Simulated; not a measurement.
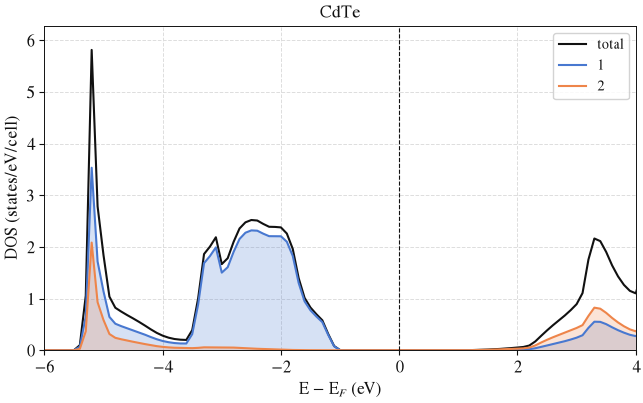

Density of states. Energies are counted from the Fermi level. The partial curves are projected on Löwdin-orthogonalised atomic shells.

Structure: CdTe, space group F-43m, 2 atoms in the cell.

DFT PBE0, scalar-relativistic, plane waves, PAW, no spin polarisation, 6×6×6 k mesh, 420 eV cutoff.

Q: Assign each number in the legend. The candidates: Cd 5s, Te 5p.

A: 1 is Te 5p; 2 is Cd 5s.

Q: Is there a gap at the Fermi level, and how wide?

A: There is a gap; over the k points computed it is 2.01 eV.

Spin-orbit coupling is left out, which matters for Te.

The PBE0 single point behind this took 8.3 min of wall time on 2 threads of Intel Xeon Platinum 8259CL (Skylake/Cascade Lake). Shared host; development build.
